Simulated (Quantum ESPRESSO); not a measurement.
**Geometry relaxation of ZrPbO$_{3}$ (part 1 of 2)**

System: ZrPbO$_{3}$ (5 atoms in the cell).
Method: Kohn-Sham DFT of a periodic cell, PBEsol, GBRV 1.5 PBEsol, no spin polarisation (Quantum ESPRESSO 7.5).

The structure derives from a Materials Project entry.

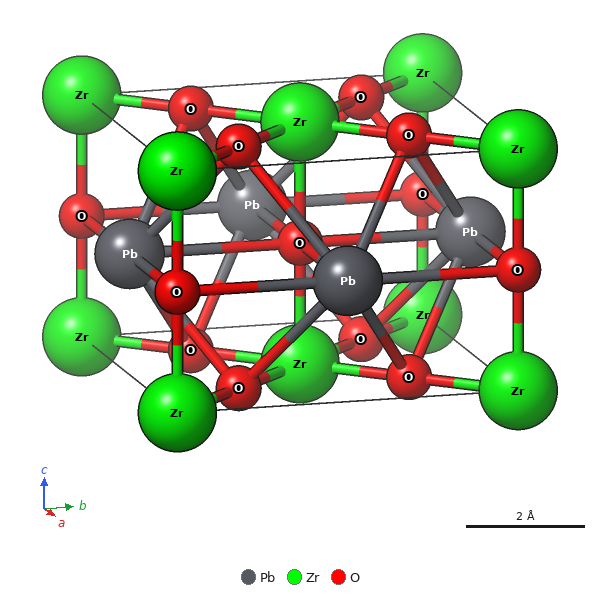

*The input geometry (ball-and-stick view of the cell 2 times as large as that of the calculation, set on its symmetry axes, seen slightly off an axis). An atom can appear more than once, as a periodic image.*

The input:
```
&CONTROL
  calculation = 'relax'
  prefix = 'pwscf'
  outdir = './tmp'
  pseudo_dir = './pseudo'
  tprnfor = .true.
  tstress = .true.
  disk_io = 'low'
  nstep = 40
  forc_conv_thr = 0.0004
  etot_conv_thr = 1d-05
/
&SYSTEM
  ibrav = 0
  nat = 5
  ntyp = 3
  ecutwfc = 45
  ecutrho = 360
  nbnd = 31
  occupations = 'smearing'
  smearing = 'fd'
  degauss = 0.00367493
/
&ELECTRONS
  conv_thr = 1d-09
  electron_maxstep = 120
  mixing_beta = 0.5
/
&IONS
  ion_dynamics = 'bfgs'
/
ATOMIC_SPECIES
Pb   207.2000 pb_pbesol_v1.uspp.F.UPF
Zr    91.2240 zr_pbesol_v1.uspp.F.UPF
O     15.9990 o_pbesol_v1.2.uspp.F.UPF
CELL_PARAMETERS bohr
   7.9537306469    0.0795373065    0.0000000000
   0.0795373065    7.9537306469    0.0000000000
   0.0000000000    0.0000000000    7.9537306469
ATOMIC_POSITIONS bohr
Pb     4.0166339767    4.0166339767    3.9768653234
Zr     0.0000000000    0.0000000000    0.0000000000
O      0.0397686532    3.9768653234    0.0000000000
O      0.0000000000    0.0000000000    3.9768653234
O      3.9768653234    0.0397686532    0.0000000000
K_POINTS automatic
6 6 6 0 0 0
```

Launched with:
```bash
OMP_NUM_THREADS=1 mpirun -n 2 pw.x -nk 2 -in pw.in > pw.out
```

What the program printed:
```
This program is part of the open-source Quantum ESPRESSO suite
     for quantum simulation of materials; please cite
         "P. Giannozzi et al., J. Phys.:Condens. Matter 21 395502 (2009);
         "P. Giannozzi et al., J. Phys.:Condens. Matter 29 465901 (2017);
         "P. Giannozzi et al., J. Chem. Phys. 152 154105 (2020);
          URL
     in publications or presentations arising from this work. More details at

     Message from routine setup:
     using ibrav=0 with symmetry is DISCOURAGED, use correct ibrav instead

     K-points division:     npool     =       2
     Subspace diagonalization in iterative solution of the eigenvalue problem:
     a serial algorithm will be used

     G-vector sticks info
     --------------------
     sticks:   dense  smooth     PW     G-vecs:    dense   smooth      PW
     Sum        1815     899    281                57943    20451    3423

     Using Slab Decomposition

     bravais-lattice index     =            0
     lattice parameter (alat)  =       7.9541  a.u.
     unit-cell volume          =     503.1172 (a.u.)^3
     number of atoms/cell      =            5
     number of atomic types    =            3
     number of electrons       =        44.00
     number of Kohn-Sham states=           31
     kinetic-energy cutoff     =      45.0000  Ry
     charge density cutoff     =     360.0000  Ry
     scf convergence threshold =      1.0E-09
     mixing beta               =       0.5000
     number of iterations used =            8  plain     mixing
     energy convergence thresh.=      1.0E-05
     force convergence thresh. =      4.0E-04
     Exchange-correlation= SLA  PW   PSX  PSC
                           (   1   4  10   8   0   0   0)
     nstep                     =           40

     celldm(1)=   7.954128  celldm(2)=   0.000000  celldm(3)=   0.000000
     celldm(4)=   0.000000  celldm(5)=   0.000000  celldm(6)=   0.000000

     crystal axes: (cart. coord. in units of alat)
               a(1) = (   0.999950   0.010000   0.000000 )
               a(2) = (   0.010000   0.999950   0.000000 )
               a(3) = (   0.000000   0.000000   0.999950 )

     reciprocal axes: (cart. coord. in units 2 pi/alat)
               b(1) = (  1.000150 -0.010002  0.000000 )
               b(2) = ( -0.010002  1.000150  0.000000 )
               b(3) = (  0.000000  0.000000  1.000050 )

     PseudoPot. # 1 for Pb read from file:
     pb_pbesol_v1.uspp.F.UPF
     Pseudo is Ultrasoft + core correction, Zval = 14.0
     Generated by new atomic code, or converted to UPF format
     Using radial grid of  899 points,  6 beta functions with:
                l(1) =   0
                l(2) =   0
                l(3) =   1
                l(4) =   1
                l(5) =   2
                l(6) =   2
     Q(r) pseudized with  6 coefficients,  rinner =    1.000   1.000   1.000
                                                       1.000   1.000

     PseudoPot. # 2 for Zr read from file:
     zr_pbesol_v1.uspp.F.UPF
     Pseudo is Ultrasoft + core correction, Zval = 12.0
     Generated by new atomic code, or converted to UPF format
     Using radial grid of  887 points,  6 beta functions with:
                l(1) =   0
                l(2) =   0
                l(3) =   1
                l(4) =   1
                l(5) =   2
                l(6) =   2
     Q(r) pseudized with  6 coefficients,  rinner =    1.200   1.200   1.200
                                                       1.200   1.200

     PseudoPot. # 3 for O  read from file:
     o_pbesol_v1.2.uspp.F.UPF
     Pseudo is Ultrasoft + core correction, Zval =  6.0
     Generated by new atomic code, or converted to UPF format
     Using radial grid of  737 points,  5 beta functions with:
                l(1) =   0
                l(2) =   0
                l(3) =   1
                l(4) =   1
                l(5) =   2
     Q(r) pseudized with  8 coefficients,  rinner =    0.900   0.900   0.900
                                                       0.900   0.900

     atomic species   valence    mass     pseudopotential
     Pb               14.00   207.20000     Pb( 1.00)
     Zr               12.00    91.22400     Zr( 1.00)
     O                 6.00    15.99900     O ( 1.00)

      8 Sym. Ops., with inversion, found

   Cartesian axes

     site n.     atom                  positions (alat units)
         1        Pb     tau(   1) = (   0.5049748   0.5049748   0.4999750  )
         2        Zr     tau(   2) = (   0.0000000   0.0000000   0.0000000  )
         3        O      tau(   3) = (   0.0049998   0.4999750   0.0000000  )
         4        O      tau(   4) = (   0.0000000   0.0000000   0.4999750  )
         5        O      tau(   5) = (   0.4999750   0.0049998   0.0000000  )

     number of k points=    52  Fermi-Dirac smearing, width (Ry)=  0.0037
                       cart. coord. in units 2pi/alat
        k(    1) = (   0.0000000   0.0000000   0.0000000), wk =   0.0092593
        k(    2) = (   0.0000000   0.0000000   0.1666750), wk =   0.0185185
        k(    3) = (   0.0000000   0.0000000   0.3333500), wk =   0.0185185
        k(    4) = (   0.0000000   0.0000000  -0.5000250), wk =   0.0092593
        k(    5) = (  -0.0016669   0.1666917   0.0000000), wk =   0.0370370
        k(    6) = (  -0.0016669   0.1666917   0.1666750), wk =   0.0740741
        k(    7) = (  -0.0016669   0.1666917   0.3333500), wk =   0.0740741
        k(    8) = (  -0.0016669   0.1666917  -0.5000250), wk =   0.0370370
        k(    9) = (  -0.0033338   0.3333833   0.0000000), wk =   0.0370370
        k(   10) = (  -0.0033338   0.3333833   0.1666750), wk =   0.0740741
        k(   11) = (  -0.0033338   0.3333833   0.3333500), wk =   0.0740741
        k(   12) = (  -0.0033338   0.3333833  -0.5000250), wk =   0.0370370
        k(   13) = (   0.0050008  -0.5000750   0.0000000), wk =   0.0185185
        k(   14) = (   0.0050008  -0.5000750   0.1666750), wk =   0.0370370
        k(   15) = (   0.0050008  -0.5000750   0.3333500), wk =   0.0370370
        k(   16) = (   0.0050008  -0.5000750  -0.5000250), wk =   0.0185185
        k(   17) = (   0.1650248   0.1650248   0.0000000), wk =   0.0185185
        k(   18) = (   0.1650248   0.1650248   0.1666750), wk =   0.0370370
        k(   19) = (   0.1650248   0.1650248   0.3333500), wk =   0.0370370
        k(   20) = (   0.1650248   0.1650248  -0.5000250), wk =   0.0185185
        k(   21) = (   0.1633578   0.3317164   0.0000000), wk =   0.0370370
        k(   22) = (   0.1633578   0.3317164   0.1666750), wk =   0.0740741
        k(   23) = (   0.1633578   0.3317164   0.3333500), wk =   0.0740741
        k(   24) = (   0.1633578   0.3317164  -0.5000250), wk =   0.0370370
        k(   25) = (   0.1716924  -0.5017419   0.0000000), wk =   0.0370370
        k(   26) = (   0.1716924  -0.5017419   0.1666750), wk =   0.0740741
        k(   27) = (   0.1716924  -0.5017419   0.3333500), wk =   0.0740741
        k(   28) = (   0.1716924  -0.5017419  -0.5000250), wk =   0.0370370
        k(   29) = (   0.1700255  -0.3350503   0.0000000), wk =   0.0370370
        k(   30) = (   0.1700255  -0.3350503   0.1666750), wk =   0.0740741
        k(   31) = (   0.1700255  -0.3350503   0.3333500), wk =   0.0740741
        k(   32) = (   0.1700255  -0.3350503  -0.5000250), wk =   0.0370370
        k(   33) = (   0.1683586  -0.1683586   0.0000000), wk =   0.0185185
        k(   34) = (   0.1683586  -0.1683586   0.1666750), wk =   0.0370370
        k(   35) = (   0.1683586  -0.1683586   0.3333500), wk =   0.0370370
        k(   36) = (   0.1683586  -0.1683586  -0.5000250), wk =   0.0185185
        k(   37) = (   0.3300495   0.3300495   0.0000000), wk =   0.0185185
        k(   38) = (   0.3300495   0.3300495   0.1666750), wk =   0.0370370
        k(   39) = (   0.3300495   0.3300495   0.3333500), wk =   0.0370370
        k(   40) = (   0.3300495   0.3300495  -0.5000250), wk =   0.0185185
        k(   41) = (   0.3383841  -0.5034088   0.0000000), wk =   0.0370370
        k(   42) = (   0.3383841  -0.5034088   0.1666750), wk =   0.0740741
        k(   43) = (   0.3383841  -0.5034088   0.3333500), wk =   0.0740741
        k(   44) = (   0.3383841  -0.5034088  -0.5000250), wk =   0.0370370
        k(   45) = (   0.3367172  -0.3367172   0.0000000), wk =   0.0185185
        k(   46) = (   0.3367172  -0.3367172   0.1666750), wk =   0.0370370
        k(   47) = (   0.3367172  -0.3367172   0.3333500), wk =   0.0370370
        k(   48) = (   0.3367172  -0.3367172  -0.5000250), wk =   0.0185185
        k(   49) = (  -0.4950743  -0.4950743   0.0000000), wk =   0.0092593
        k(   50) = (  -0.4950743  -0.4950743   0.1666750), wk =   0.0185185
        k(   51) = (  -0.4950743  -0.4950743   0.3333500), wk =   0.0185185
        k(   52) = (  -0.4950743  -0.4950743  -0.5000250), wk =   0.0092593

     Dense  grid:    57943 G-vectors     FFT dimensions: (  50,  50,  50)

     Smooth grid:    20451 G-vectors     FFT dimensions: (  36,  36,  36)

     Check: negative core charge=   -0.000003

     Initial potential from superposition of free atoms

     starting charge      43.9959, renormalised to      44.0000

     negative rho (up, down):  7.860E-02 0.000E+00
     Starting wfcs are   34 randomized atomic wfcs

     Self-consistent Calculation

     iteration #  1     ecut=    45.00 Ry     beta= 0.50
     Davidson diagonalization with overlap
     ethr =  1.00E-02,  avg # of iterations =  3.6

     negative rho (up, down):  7.921E-02 0.000E+00

     total energy              =    -359.47383435 Ry
     estimated scf accuracy    <       1.83663221 Ry

     iteration #  2     ecut=    45.00 Ry     beta= 0.50
     Davidson diagonalization with overlap
     ethr =  4.17E-03,  avg # of iterations =  2.0

     negative rho (up, down):  8.011E-02 0.000E+00

     total energy              =    -359.91708580 Ry
     estimated scf accuracy    <       1.33736588 Ry

     iteration #  3     ecut=    45.00 Ry     beta= 0.50
     Davidson diagonalization with overlap
     ethr =  3.04E-03,  avg # of iterations =  2.0

     negative rho (up, down):  8.099E-02 0.000E+00

     total energy              =    -360.16620380 Ry
     estimated scf accuracy    <       0.02533807 Ry

     iteration #  4     ecut=    45.00 Ry     beta= 0.50
     Davidson diagonalization with overlap
     ethr =  5.76E-05,  avg # of iterations =  5.1

     negative rho (up, down):  8.165E-02 0.000E+00

     total energy              =    -360.16878146 Ry
     estimated scf accuracy    <       0.00171979 Ry

     iteration #  5     ecut=    45.00 Ry     beta= 0.50
     Davidson diagonalization with overlap
     c_bands:  1 eigenvalues not converged
     c_bands:  1 eigenvalues not converged
     c_bands:  1 eigenvalues not converged
     c_bands:  1 eigenvalues not converged
     c_bands:  1 eigenvalues not converged
     ethr =  3.91E-06,  avg # of iterations =  8.7

     negative rho (up, down):  8.189E-02 0.000E+00

     total energy              =    -360.16889273 Ry
     estimated scf accuracy    <       0.00012222 Ry

     iteration #  6     ecut=    45.00 Ry     beta= 0.50
     Davidson diagonalization with overlap
     ethr =  2.78E-07,  avg # of iterations =  9.5

     negative rho (up, down):  8.193E-02 0.000E+00

     total energy              =    -360.16895765 Ry
     estimated scf accuracy    <       0.00005715 Ry

     iteration #  7     ecut=    45.00 Ry     beta= 0.50
     Davidson diagonalization with overlap
     ethr =  1.30E-07,  avg # of iterations =  2.3

     negative rho (up, down):  8.197E-02 0.000E+00

     total energy              =    -360.16895435 Ry
     estimated scf accuracy    <       0.00001746 Ry

     iteration #  8     ecut=    45.00 Ry     beta= 0.50
     Davidson diagonalization with overlap
     ethr =  3.97E-08,  avg # of iterations =  3.0

     negative rho (up, down):  8.199E-02 0.000E+00

     total energy              =    -360.16895991 Ry
     estimated scf accuracy    <       0.00000465 Ry

     iteration #  9     ecut=    45.00 Ry     beta= 0.50
     Davidson diagonalization with overlap
     ethr =  1.06E-08,  avg # of iterations =  2.7

     negative rho (up, down):  8.199E-02 0.000E+00

     total energy              =    -360.16896140 Ry
     estimated scf accuracy    <       0.00000049 Ry

     iteration # 10     ecut=    45.00 Ry     beta= 0.50
     Davidson diagonalization with overlap
     c_bands:  1 eigenvalues not converged
     ethr =  1.12E-09,  avg # of iterations =  2.2

     negative rho (up, down):  8.199E-02 0.000E+00

     total energy              =    -360.16896147 Ry
     estimated scf accuracy    <       0.00000007 Ry

     iteration # 11     ecut=    45.00 Ry     beta= 0.50
     Davidson diagonalization with overlap
     ethr =  1.57E-10,  avg # of iterations =  2.4

     negative rho (up, down):  8.199E-02 0.000E+00

     End of self-consistent calculation

          k = 0.0000 0.0000 0.0000 (  2547 PWs)   bands (ev):

   -37.9291 -16.1118 -16.1038 -16.0949  -7.4350  -7.0968  -7.0929  -6.6603
    -6.6602  -6.6586  -6.4392  -6.4378   2.7686   6.6178   6.6382   6.6544
     8.1259   8.1589   8.1832   8.6354   8.6519   8.6805  12.6441  12.6694
    12.6954  15.1736  15.2314  15.2981  16.2793  16.2818  18.1264

          k = 0.0000 0.0000 0.1667 (  2575 PWs)   bands (ev):

   -37.9284 -16.1640 -16.1104 -16.0935  -7.3348  -7.0519  -6.9867  -6.6643
    -6.6628  -6.6597  -6.4818  -6.3815   2.5710   6.6397   6.6952   6.7215
     7.9552   7.9947   8.0966   8.1162   8.5787   8.6564  12.6763  13.1303
    13.1782  14.0005  15.0378  15.1884  16.3152  17.1427  18.1318

          k = 0.0000 0.0000 0.3333 (  2571 PWs)   bands (ev):

   -37.9271 -16.2797 -16.1075 -16.0906  -7.2101  -6.9418  -6.7935  -6.6721
    -6.6712  -6.6588  -6.5953  -6.1376   2.2336   5.9130   6.6510   6.7540
     7.6445   7.6997   7.9776   8.3967   8.5671   8.6672  12.2139  12.7453
    13.8610  13.8613  15.0403  15.2084  16.3692  18.1377  18.3560

          k = 0.0000 0.0000-0.5000 (  2572 PWs)   bands (ev):

   -37.9264 -16.3353 -16.1061 -16.0892  -7.1621  -6.8357  -6.7422  -6.7031
    -6.6761  -6.6754  -6.6583  -5.9379   2.0869   5.3397   6.6334   6.7626
     7.5295   7.6012   7.9206   8.5792   8.6833   8.9707  11.3006  12.7377
    13.9298  13.9942  15.3472  15.4905  16.3898  18.1398  18.7809

          k =-0.0017 0.1667 0.0000 (  2560 PWs)   bands (ev):

   -37.9284 -16.1645 -16.1023 -16.1010  -7.3356  -7.0547  -6.9832  -6.6641
    -6.6637  -6.6589  -6.4810  -6.3825   2.5702   6.6661   6.6701   6.7249
     7.9590   7.9778   8.0966   8.1328   8.6123   8.6160  12.6781  13.1533
    13.1566  13.9938  15.1104  15.1152  16.3171  17.1418  18.1321

          k =-0.0017 0.1667 0.1667 (  2571 PWs)   bands (ev):

   -37.9278 -16.1636 -16.1617 -16.0995  -7.2398  -6.9662  -6.9337  -6.6651
    -6.6634  -6.6581  -6.4544  -6.3830   2.4196   6.5649   6.7151   6.8394
     7.5550   7.8036   7.8774   8.2899   8.3786   8.5312  13.0894  13.2333
    13.3196  13.9630  14.3977  14.9248  16.7335  17.5879  18.1375

          k =-0.0017 0.1667 0.3333 (  2577 PWs)   bands (ev):

   -37.9264 -16.2777 -16.1596 -16.0965  -7.1656  -6.8441  -6.7642  -6.6720
    -6.6637  -6.6408  -6.5100  -6.1543   2.1460   5.9203   6.6219   6.7928
     7.1775   7.5616   7.7358   8.3102   8.4720   8.5939  12.4032  13.2166
    13.8560  13.8875  14.8015  14.8853  16.8655  18.1406  18.7419

          k =-0.0017 0.1667-0.5000 (  2562 PWs)   bands (ev):

   -37.9258 -16.3331 -16.1580 -16.0951  -7.1482  -6.7272  -6.7208  -6.6941
    -6.6762  -6.6632  -6.5446  -5.9474   2.0213   5.3531   6.5492   6.8030
     7.1212   7.4700   7.8855   8.2638   8.4784   8.7231  11.8679  13.2464
    13.7902  13.8675  15.1532  15.3769  16.8737  18.1419  19.1823

          k =-0.0033 0.3334 0.0000 (  2567 PWs)   bands (ev):

   -37.9271 -16.2793 -16.0995 -16.0988  -7.2111  -6.9443  -6.7913  -6.6723
    -6.6717  -6.6582  -6.5948  -6.1375   2.2317   5.9155   6.7058   6.7064
     7.6723   7.6729   7.9760   8.3981   8.6129   8.6146  12.2517  12.6994
    13.8608  13.8655  15.1221  15.1231  16.3712  18.1378  18.3548

          k =-0.0033 0.3334 0.1667 (  2573 PWs)   bands (ev):

   -37.9264 -16.2773 -16.1591 -16.0973  -7.1656  -6.8470  -6.7624  -6.6732
    -6.6630  -6.6401  -6.5104  -6.1536   2.1448   5.9228   6.6271   6.7915
     7.1778   7.5694   7.7283   8.3070   8.4753   8.5893  12.4230  13.1903
    13.8541  13.8928  14.7962  14.8883  16.8667  18.1406  18.7410

          k =-0.0033 0.3334 0.3333 (  2567 PWs)   bands (ev):

   -37.9251 -16.2743 -16.2726 -16.0942  -7.2068  -6.7082  -6.7004  -6.6735
    -6.6720  -6.4728  -6.2614  -6.1587   1.9722   5.8667   6.0830   6.7193
     6.9561   7.0070   7.3425   8.2465   8.3288   8.7675  12.7147  13.5752
    13.6363  14.2585  14.4353  15.2441  17.1957  18.1429  19.8258

          k =-0.0033 0.3334-0.5000 (  2562 PWs)   bands (ev):
```

Cost: the PBEsol relaxation behind this (5 atoms in its input) took 42 s (wall time) on 2 MPI ranks of Arm Neoverse V2. The host was shared with other jobs.
